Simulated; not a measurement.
Ir: geometry relaxation

The run: geometry relaxation of Ir (P6₃/mmc, 2 atoms in the cell). Method and program: DFT PBEsol, scalar-relativistic, plane waves, PAW, no spin polarisation.

The structure derives from a Materials Project entry. It belongs to a series of runs on one base structure; here: volume × 1.03, shape and atoms relaxed. Figures and captions count atoms from 1; the log counts them from 0 in places.

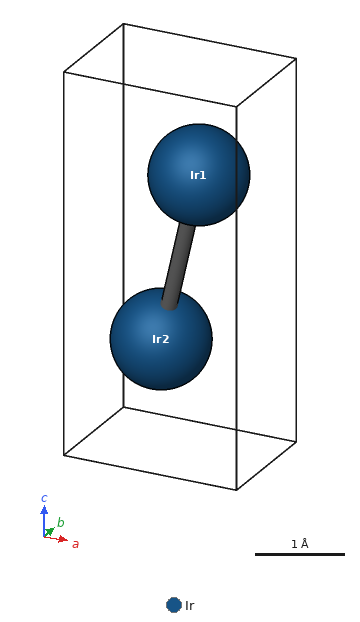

Figure 1. The starting structure (ball-and-stick view of the cell of the calculation, seen slightly off an axis; atoms are numbered from 1 in the order of the input). An atom can appear more than once, as a periodic image. Near neighbours in the periodic cell (some may lie outside the picture): Ir has 12 Ir at 2.73 to 2.75 Å.

### Key numbers

| quantity | value |
| --- | --- |
| outcome | converged |
| space group (tolerance 0.01 Å) | P6₃/mmc (194) |
| electrons treated | 34 |
| free energy | −23597.8919 eV |
| Fermi energy | 24.916 eV |
| gap on the k-point mesh | none (metallic) |
| pressure | −10.51 GPa |
| final volume | 29.07 Å³ |
| largest force (length of the vector) at the end | under 0.001 eV/Å |
| final cell | a = 2.747 Å, b = 2.747 Å, c = 4.450 Å, α = 90.00°, β = 90.00°, γ = 120.00° |
| hardware | 1 thread of Intel Xeon @ 2.50GHz (Skylake/Cascade Lake), 189 GiB of memory available, shared host |
| wall time | 61 s |
| peak memory | 0.43 GiB |

### Remarks

Spin–orbit coupling is left out, which matters for Ir. The cell is under a tension of 10.5 GPa at this level, so it is not at its volume of zero pressure.

### Input file
```yaml
crystal:
  lattice:
    - [2.7459785847, 0.0, 0.0]
    - [-1.3729892923, 2.3780872126, 0.0]
    - [0.0, 0.0, 4.4515787889]
  atoms:
    - { symbol: Ir, position: [0.6666666667, 0.3333333333, 0.75] }
    - { symbol: Ir, position: [0.3333333333, 0.6666666667, 0.25] }
basis:
  ecutwfc: 420
kpoints:
  mp_grid: { grid: [18, 18, 10] }
hamiltonian:
  xc: pbesol
scf:
  occupations: { method: gaussian, width: 0.1 }
output:
  forces: true
  stress: true
  eigenvalues: true
  write_density: true
  write_potential: true
  elf: true
  volumetric_format: npy
relax:
  adjacent_minimum: "off"
  f_tol: 0.01
  max_steps: 30
  cell: { stress_tol: 0.1, fix: [volume] }
```

Launched with:
```bash
dft run input.yaml --threads 1 --pin off --max-ram 2560MiB --backend cpu --events-out ev --progress --plain --runs-dir out
```

### What the program printed
```
Engine: dft, x86_64-unknown-linux-gnu
Pseudopotentials: kind: paw
Pseudopotential: Ir, paw, valence charge 17, recommended cutoff 420 eV (normal), Ir.paw
Functional definition: PBEsol
  exchange = pbesol_x
  correlation = pbesol_c
Crystal: 2 atoms, lattice volume = 29.070 Å³
Basis set: ecut = 420 eV, 573 PW (Γ), exchange–correlation on 40×40×60 points (8 copies of the dense FFT grid, shifted against one another)
Bands: 21, of which v1, the nominal top of the filled ones, is band 17 counted from 1 (16 counted from 0)
Symmetry: 24 space group operations
Space group: P63/mmc (ITA 194), of the structure as read, at distance tolerance 3.1e-5 Å
k-points: 222 of 3240
Non-local potential: Ir, projectors of the file, l = 0: 3, l = 1: 2, l = 2: 2, l = 3: 1
PAW form: soft (Blöchl's): semilocal exchange-correlation on the pseudo side does not see the compensation charge
PAW frozen core: Ir, regenerated for the run's functional, and the local potential with it (the file was generated under x = pbe(κ = 0.804, μ = 0.2195149727645171), c = pbe(β = 0.06672455060314922))
PAW one-centre angular grid: Ir, 590 points (default); XC on 64 Gauss nodes
Initial density: superposition of atomic densities (neutral atoms: chi_scale 0, normalization atom), corrected by the library's trained network
Initial wavefunctions: pseudopotential atomic-orbital guess
Functional: x = pbesol(κ = 0.804, μ = 0.12345679012345678), c = pbesol(β = 0.046)
SCF iter   1: F=—  HF=-23597.893310 eV  |F-HF|=—  |Δ(HF+E_count)|=         —  Δρ=1.05e-2  dr2=1.79e-2  ethr=1.77e-3  ⟨swp⟩=4.5  Hψ=17829  notcnv=0
preconditioner: auto → none  [metal: Δε(μ)=0.007 eV  Ē_g=7.820 eV  σ=0.100 eV  W_gap=0.04  n_scr=8 (ndim 8)  ℏωp=29.2 eV  f_vac=0.000  D(μ)=2.09/eV (n_scr^D=22)  sad-step TF]
SCF iter   2: F=—  HF=-23597.892493 eV  |F-HF|=—  |Δ(HF+E_count)|=   8.17e-4  Δρ=5.99e-3  dr2=5.78e-3  ethr=5.26e-5  ⟨swp⟩=1.2  Hψ=6807  notcnv=0
SCF iter   3: F=—  HF=-23597.891833 eV  |F-HF|=—  |Δ(HF+E_count)|=   6.61e-4  Δρ=3.33e-4  dr2=1.67e-5  ethr=1.70e-5  ⟨swp⟩=2.0  Hψ=6503  notcnv=0
SCF iter   4: F=—  HF=-23597.891862 eV  |F-HF|=—  |Δ(HF+E_count)|=   2.90e-5  Δρ=4.75e-5  dr2=5.02e-7  ethr=4.92e-8  ⟨swp⟩=2.0  Hψ=6641  notcnv=0
iter 5 did not close the SCF: its close was put off for the readings that it lacked (scf_convergence_deferred on its scf_iter line)
SCF iter   5: F=-23597.891862 eV  HF=-23597.891862 eV  |F-HF|=6.40e-10  |Δ(HF+E_count)|=   1.03e-7  Δρ=5.49e-6  dr2=2.60e-9  ethr=1.48e-9  ⟨swp⟩=2.2  Hψ=7082  notcnv=0
SCF iter   6: F=-23597.891862 eV  HF=-23597.891862 eV  |F-HF|=4.73e-11  |Δ(HF+E_count)|=  1.93e-10  Δρ=8.93e-7  dr2=1.08e-10  ethr=7.63e-12  ⟨swp⟩=5.0  Hψ=25448  notcnv=0
SCF 1 converged in 6 iterations: F = -23597.891862 eV  dr2 = 1.08e-10
  greatest PAW one-centre occupation: 1.000 electrons in one spin orbital (limit 2), on the Ir atom at site 1 (counted from 0), in its partial waves of l = 0
relax step   1: F+E_penalty+E_count = -23597.89186158 eV  Δ(F+E_penalty+E_count) = +0.000e0 eV  max|allowed force component| = 4.163e-17 eV/Å  Δτ_max = 0.0000 Å  P = -10.518 GPa  Ω = 29.070 Å³  fix = [volume]  reactions: volume -10.518 GPa  (6 SCF iters, dr2 threshold 1.00e-7 eV, accepted)
Initial density: handed on by an earlier stage of this run
Initial wavefunctions: those handed on with the density
iter 1 solved again at ethr=7.99e-9 eV; its pass at ethr=3.10e-3 eV (dr2=2.72e-6 eV) is discarded
SCF iter   1: F=—  HF=-23597.891848 eV  |F-HF|=—  |Δ(HF+E_count)|=         —  Δρ=1.22e-4  dr2=1.26e-6  ethr=7.99e-9  ⟨swp⟩=3.2  Hψ=24169  notcnv=0
preconditioner: auto → none  [metal: Δε(μ)=0.006 eV  Ē_g=7.810 eV  σ=0.100 eV  W_gap=0.03  n_scr=8 (ndim 8)  ℏωp=29.2 eV  f_vac=0.000  D(μ)=2.09/eV (n_scr^D=22)]
SCF iter   2: F=—  HF=-23597.891867 eV  |F-HF|=—  |Δ(HF+E_count)|=   1.89e-5  Δρ=5.59e-5  dr2=2.27e-7  ethr=3.69e-9  ⟨swp⟩=1.1  Hψ=4680  notcnv=0
iter 3 did not close the SCF: its close was put off for the readings that it lacked (scf_convergence_deferred on its scf_iter line)
SCF iter   3: F=-23597.891867 eV  HF=-23597.891867 eV  |F-HF|=5.57e-10  |Δ(HF+E_count)|=   5.17e-8  Δρ=3.87e-6  dr2=1.47e-9  ethr=6.66e-10  ⟨swp⟩=1.2  Hψ=4896  notcnv=0
iter 4 did not close the SCF: its close was put off for the readings that it lacked (scf_convergence_deferred on its scf_iter line)
SCF iter   4: F=-23597.891867 eV  HF=-23597.891867 eV  |F-HF|=3.64e-12  |Δ(HF+E_count)|=  2.44e-10  Δρ=7.73e-7  dr2=5.36e-11  ethr=4.32e-12  ⟨swp⟩=2.2  Hψ=7607  notcnv=0
iter 5 did not close the SCF: its close was put off for the readings that it lacked (scf_convergence_deferred on its scf_iter line)
SCF iter   5: F=-23597.891867 eV  HF=-23597.891867 eV  |F-HF|=7.28e-12  |Δ(HF+E_count)|=  1.46e-11  Δρ=1.37e-7  dr2=1.51e-12  ethr=1.00e-12  ⟨swp⟩=1.0  Hψ=4662  notcnv=0
SCF iter   6: F=-23597.891867 eV  HF=-23597.891867 eV  |F-HF|=1.09e-11  |Δ(HF+E_count)|=  1.09e-11  Δρ=1.95e-8  dr2=4.15e-14  ethr=1.00e-12  ⟨swp⟩=3.1  Hψ=17019  notcnv=0
SCF 2 converged in 6 iterations: F = -23597.891867 eV  dr2 = 4.15e-14
relax step   2: F+E_penalty+E_count = -23597.89186727 eV  Δ(F+E_penalty+E_count) = -5.686e-6 eV  max|allowed force component| = 2.776e-17 eV/Å  Δτ_max = 0.0000 Å  P = -10.512 GPa  Ω = 29.070 Å³  energy of the carried Pulay correction = +3.627e-7 eV  fix = [volume]  reactions: volume -10.512 GPa  (6 SCF iters, accepted)
iter 1 solved again at ethr=1.30e-9 eV; its pass at ethr=3.10e-3 eV (dr2=4.41e-7 eV) is discarded
SCF iter   1: F=—  HF=-23597.891853 eV  |F-HF|=—  |Δ(HF+E_count)|=         —  Δρ=4.98e-5  dr2=2.09e-7  ethr=1.30e-9  ⟨swp⟩=3.1  Hψ=24166  notcnv=0
preconditioner: auto → none  [metal: Δε(μ)=0.007 eV  Ē_g=7.809 eV  σ=0.100 eV  W_gap=0.04  n_scr=8 (ndim 8)  ℏωp=29.2 eV  f_vac=0.000  D(μ)=2.09/eV (n_scr^D=22)]
SCF iter   2: F=—  HF=-23597.891872 eV  |F-HF|=—  |Δ(HF+E_count)|=   1.91e-5  Δρ=2.29e-5  dr2=3.82e-8  ethr=6.14e-10  ⟨swp⟩=1.1  Hψ=4679  notcnv=0
iter 3 did not close the SCF: its close was put off for the readings that it lacked (scf_convergence_deferred on its scf_iter line)
SCF iter   3: F=-23597.891872 eV  HF=-23597.891872 eV  |F-HF|=1.64e-10  |Δ(HF+E_count)|=   8.85e-9  Δρ=1.66e-6  dr2=3.13e-10  ethr=1.12e-10  ⟨swp⟩=1.3  Hψ=5105  notcnv=0
iter 4 did not close the SCF: its close was put off for the readings that it lacked (scf_convergence_deferred on its scf_iter line)
SCF iter   4: F=-23597.891872 eV  HF=-23597.891872 eV  |F-HF|=1.09e-11  |Δ(HF+E_count)|=  7.64e-11  Δρ=3.84e-7  dr2=1.06e-11  ethr=1.00e-12  ⟨swp⟩=2.1  Hψ=7488  notcnv=0
iter 5 did not close the SCF: its close was put off for the readings that it lacked (scf_convergence_deferred on its scf_iter line)
SCF iter   5: F=-23597.891872 eV  HF=-23597.891872 eV  |F-HF|=7.28e-12  |Δ(HF+E_count)|=    0.00e0  Δρ=6.06e-8  dr2=2.99e-13  ethr=1.00e-12  ⟨swp⟩=1.0  Hψ=4662  notcnv=0
iter 6 did not close the SCF: its close was put off for the readings that it lacked (scf_convergence_deferred on its scf_iter line)
SCF iter   6: F=-23597.891872 eV  HF=-23597.891872 eV  |F-HF|=1.46e-11  |Δ(HF+E_count)|=    0.00e0  Δρ=7.53e-9  dr2=6.16e-15  ethr=1.00e-12  ⟨swp⟩=1.0  Hψ=4662  notcnv=0
SCF iter   7: F=-23597.891872 eV  HF=-23597.891872 eV  |F-HF|=0.00e0  |Δ(HF+E_count)|=  7.28e-12  Δρ=1.33e-9  dr2=1.32e-16  ethr=1.00e-12  ⟨swp⟩=2.2  Hψ=13776  notcnv=0
SCF 3 converged in 7 iterations: F = -23597.891872 eV  dr2 = 1.32e-16
relax step   3: F+E_penalty+E_count = -23597.89187206 eV  Δ(F+E_penalty+E_count) = -4.790e-6 eV  max|allowed force component| = 1.758e-16 eV/Å  Δτ_max = 0.0000 Å  P = -10.515 GPa  Ω = 29.070 Å³  energy of the carried Pulay correction = +2.139e-7 eV  fix = [volume]  reactions: volume -10.515 GPa  (7 SCF iters, accepted)
Initial wavefunctions: pseudopotential atomic-orbital guess (no wavefunctions were taken with the density)
iter 1 solved again at ethr=5.32e-9 eV; its pass at ethr=3.10e-3 eV (dr2=1.81e-6 eV) is discarded
SCF iter   1: F=—  HF=-23597.891852 eV  |F-HF|=—  |Δ(HF+E_count)|=         —  Δρ=1.30e-6  dr2=9.14e-11  ethr=5.32e-9  ⟨swp⟩=4.0  Hψ=33860  notcnv=0
iter 2 did not close the SCF: its close was put off for the readings that it lacked (scf_convergence_deferred on its scf_iter line)
SCF iter   2: F=-23597.891871 eV  HF=-23597.891871 eV  |F-HF|=7.28e-12  |Δ(HF+E_count)|=   1.92e-5  Δρ=4.48e-7  dr2=2.03e-11  ethr=1.00e-12  ⟨swp⟩=2.5  Hψ=9231  notcnv=0
iter 3 did not close the SCF: its close was put off for the readings that it lacked (scf_convergence_deferred on its scf_iter line)
SCF iter   3: F=-23597.891871 eV  HF=-23597.891871 eV  |F-HF|=7.28e-12  |Δ(HF+E_count)|=  1.82e-11  Δρ=2.11e-7  dr2=1.82e-12  ethr=1.00e-12  ⟨swp⟩=1.0  Hψ=4662  notcnv=0
iter 4 did not close the SCF: its close was put off for the readings that it lacked (scf_convergence_deferred on its scf_iter line)
SCF iter   4: F=-23597.891871 eV  HF=-23597.891871 eV  |F-HF|=7.28e-12  |Δ(HF+E_count)|=  3.64e-12  Δρ=4.93e-8  dr2=9.69e-14  ethr=1.00e-12  ⟨swp⟩=1.0  Hψ=4662  notcnv=0
iter 5 did not close the SCF: its close was put off for the readings that it lacked (scf_convergence_deferred on its scf_iter line)
SCF iter   5: F=-23597.891871 eV  HF=-23597.891871 eV  |F-HF|=0.00e0  |Δ(HF+E_count)|=  1.46e-11  Δρ=2.36e-9  dr2=9.79e-16  ethr=1.00e-12  ⟨swp⟩=1.0  Hψ=4662  notcnv=0
SCF iter   6: F=-23597.891871 eV  HF=-23597.891871 eV  |F-HF|=1.09e-11  |Δ(HF+E_count)|=  7.28e-12  Δρ=3.75e-10  dr2=2.52e-17  ethr=1.00e-12  ⟨swp⟩=2.0  Hψ=11422  notcnv=0
SCF 4 converged in 6 iterations: F = -23597.891871 eV  dr2 = 2.52e-17
relax step   4: F+E_penalty+E_count = -23597.89187093 eV  Δ(F+E_penalty+E_count) = +1.125e-6 eV  max|allowed force component| = 1.480e-16 eV/Å  Δτ_max = 0.0000 Å  P = -10.514 GPa  Ω = 29.070 Å³  fix = [volume]  reactions: volume -10.514 GPa  stress off target by 4.11e-5 GPa on what of the cell is left free  SCF on the basis re-selected at this cell (its energy is not comparable with the rows above)  (6 SCF iters)
```

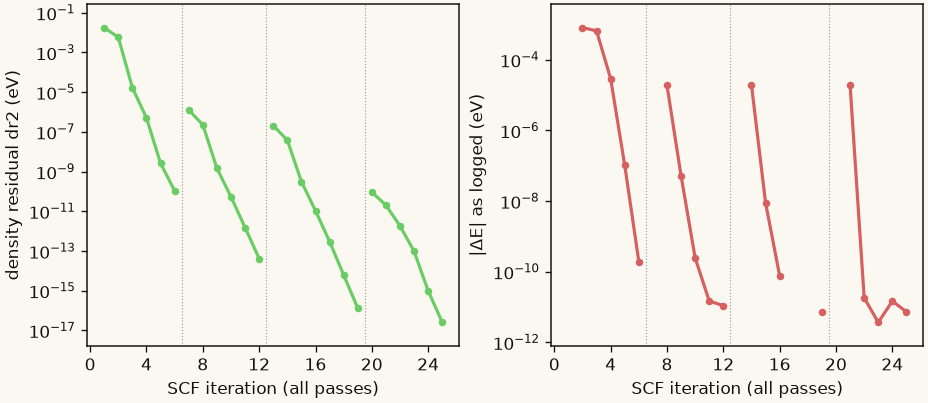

Figure 2. Convergence of the self-consistent field: density residual dr2 and size of the energy change against the SCF iteration. The dotted lines part the SCF passes of the relaxation: geometry steps, rejected trials and re-solves on a re-selected basis. The passes take 6, 6, 7 and 6 iterations.

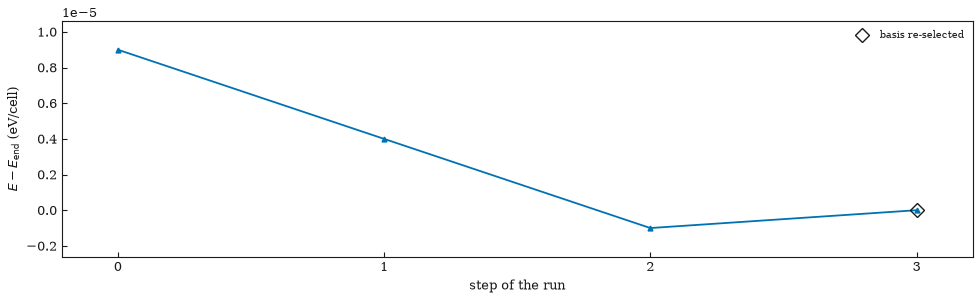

Figure 3. Progress of the relaxation, step by step (the first geometry is step 0 here and step 1 in the log). No atom moves by more than 0.005 Å relative to the cell. The space group stays P6_3/mmc (No. 194). After 2 geometry steps the energy has fallen by next to nothing (0.0 meV per cell of the calculation). All forces vanish by symmetry, so only the cell relaxes. The pressure goes from −10.52 to −10.51 GPa. A last SCF at the same geometry on a re-selected plane-wave basis shifts the energy by +0.0 meV per cell of the calculation. (Atoms are counted from 1 in the order of the input.)

```
basis re-selected at this cell: Δ(F+E_penalty+E_count) = +1.125e-6 eV, ΔP = +0.000 GPa vs the last step (what re-selecting the basis moved, of the pressure what is left beyond the Pulay correction that the steps carried, after the strain that the cell walked since its last selection, with what the two solves' SCF thresholds leave and, on support functions, any second-order correction that the steps lacked; it is no measure of the basis error at this ecutwfc). This SCF's stress stands 4.11e-5 GPa from its target on what of the cell is left free (relax.cell.stress_tol is 1.00e-1 GPa) and its largest allowed force component is 1.48e-16 eV/Å (relax.f_tol is 1.00e-2 eV/Å): within both
SCF converged after 6 iterations
Free energy (F): -23597.891871 eV
Harris-Foulkes:  -23597.891871 eV  (|F-HF|=1.09e-11)
Internal energy: -23597.881398 eV  (E = F + TS)
E sigma→0 (E₀):  -23597.886634 eV
Entropy (-TS):   -0.010473 eV (-5.237 meV/atom)
Fermi energy:    24.916204 eV
--- Per-component energies (eV) ---
  E_band       = -195.641186
  E_kinetic    = 1244.200505
  E_local      = -2195.328255  (includes V_loc(G=0)·N_el)
  E_nonlocal   = 151.466765
  E_hartree    = 835.470763
  E_xc         = -532.119981
  E_vxc        = -598.226947  (∫ρ·V_xc dr)
  E_paw        = -18177.207023  (= ΣΔE_a)
  E_vpaw       = -468.694886  (= ΣTr[D̂ρ^β])
  E_aug_tail   = 0.000106  (compensation charges beyond the density's cutoff)
  E_ewald      = -4924.894848
  E_core_change = 0.530570  (= ΣΔE_core)
  E_smearing   = -0.010473  (= −TS)
  E_closure    = 0.000000  (closes the sum)
  Σ components = -23597.891871   (vs F -23597.891871, Δ=0.00e0)
--- Forces (eV/Å), atoms counted from 1 ---
  atom   1  Ir     0.00000000     0.00000000     0.00000000
  atom   2  Ir    -0.00000000    -0.00000000    -0.00000000
  max |Σ_I F_I| component: 1.85e-17 eV/Å
--- Stress (GPa, compression-positive) ---
      -10.514382       0.000000       0.000000
        0.000000     -10.514382       0.000000
        0.000000       0.000000     -10.514443
  P = ⅓ Tr σ = -10.5144 GPa (-105.144 kbar)
--- Band table (eV; the first three rows and the last of 222) ---
  k-point 0: bands = ["-68.0111", "-67.9508", "-25.2283", "-24.5896", "-24.5896", "-24.4946", "-24.4828", "-24.4828", "13.8926", "16.9539", "21.1008", "21.1913", "21.1913", "21.8290", "21.8290", "22.5973", "22.5973", "24.1011", "25.1744", "25.1744", "31.7251"]
  k-point 1: bands = ["-68.0096", "-67.9523", "-25.2110", "-24.5870", "-24.5870", "-24.5133", "-24.4855", "-24.4855", "14.0035", "16.9594", "21.0486", "21.1386", "21.1386", "21.7709", "21.7709", "22.7361", "22.7361", "23.6774", "25.1725", "25.1725", "32.3135"]
  k-point 2: bands = ["-68.0053", "-67.9566", "-25.1607", "-24.5794", "-24.5794", "-24.5672", "-24.4931", "-24.4931", "14.3273", "16.9549", "20.9079", "21.0408", "21.0408", "21.6180", "21.6180", "22.7231", "23.0838", "23.0838", "25.1423", "25.1423", "33.7721"]
  k-point 221: bands = ["-67.9392", "-67.9392", "-25.0674", "-25.0674", "-24.9096", "-24.9096", "-24.6268", "-24.6268", "18.7796", "18.7796", "19.6109", "19.6109", "20.8655", "20.8655", "22.5828", "22.5828", "25.1980", "25.1980", "31.8612", "31.8612", "32.4482"]
--- Relaxed structure (3 steps of the walk, 3 accepted, 1 SCFs on fresh bases) ---
  F+E_penalty+E_count = -23597.89187093 eV   max|allowed force component| = 1.480e-16 eV/Å   (the final SCF, on the basis selected at the relaxed cell)
  cell:  # Å, volume = 29.0696 Å³
    - [2.7466063143765265, -2.887414029066516e-11, 1.243734554844406e-31]
    - [-1.3733031571632577, 2.3786308424592573, -1.0056874037156029e-20]
    - [3.7177509275179706e-33, -1.8825620401547856e-20, 4.4495442280901605]
  atoms:
    - { symbol: Ir, position: [0.6666666666666667, 0.3333333333333333, 0.75] }
    - { symbol: Ir, position: [0.33333333333333337, 0.6666666666666666, 0.25000000000000006] }
```

### Trajectory as extended XYZ (Å, eV, eV/Å), 4 frames, from step=1 to step=4
```
2
Lattice="2.7460 0.0000 0.0000 -1.3730 2.3781 0.0000 0.0000 0.0000 4.4516" Properties=species:S:1:pos:R:3:forces:R:3 step=1 energy=-23597.89186 pressure_GPa=-10.52
Ir    1.3730    0.7927    3.3387    0.0000   0.0000   0.0000
Ir    0.0000    1.5854    1.1129    0.0000   0.0000   0.0000
2
Lattice="2.7470 0.0000 0.0000 -1.3735 2.3790 0.0000 0.0000 0.0000 4.4481" Properties=species:S:1:pos:R:3:forces:R:3 step=2 energy=-23597.89187 pressure_GPa=-10.51
Ir    1.3735    0.7930    3.3361    0.0000   0.0000   0.0000
Ir    0.0000    1.5860    1.1120    0.0000   0.0000   0.0000
2
Lattice="2.7466 0.0000 0.0000 -1.3733 2.3786 0.0000 0.0000 0.0000 4.4495" Properties=species:S:1:pos:R:3:forces:R:3 step=3 energy=-23597.89187 pressure_GPa=-10.51
Ir    1.3733    0.7929    3.3372    0.0000   0.0000   0.0000
Ir    0.0000    1.5858    1.1124    0.0000   0.0000   0.0000
2
Lattice="2.7466 0.0000 0.0000 -1.3733 2.3786 0.0000 0.0000 0.0000 4.4495" Properties=species:S:1:pos:R:3:forces:R:3 step=4 energy=-23597.89187 pressure_GPa=-10.51
Ir    1.3733    0.7929    3.3372    0.0000   0.0000   0.0000
Ir    0.0000    1.5858    1.1124    0.0000   0.0000   0.0000
```

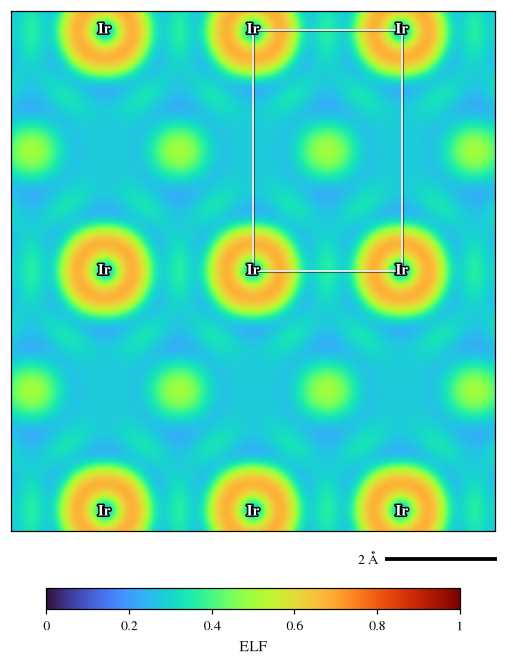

Figure 4. ELF on the (010) plane of the conventional cell. Atoms in the plane: Ir. The strong features right at Ir lie inside the PAW spheres (semicore, d or f shells) and say nothing about bonding. The fields are those of the smooth PAW valence density.

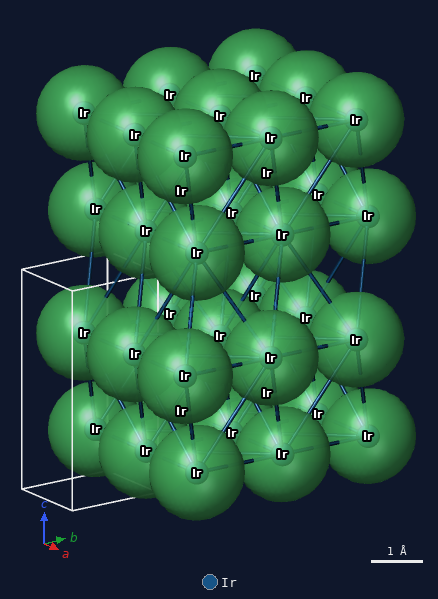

Figure 5. Isosurface of the valence charge density (pseudo) at 1 e/Å³ (green), seen slightly off an axis. Sticks mark near contacts. The outline is the cell set on symmetry axes. At this value the density breaks into separate islands; it holds about 70 % of the electrons treated as valence (semicore included). It is pinched off along the Ir–Ir (2.73 Å) contacts. On the grid the lowest density along these lines, outside the cores, is 0.44 e/Å³ (Ir–Ir, 2.73 Å).
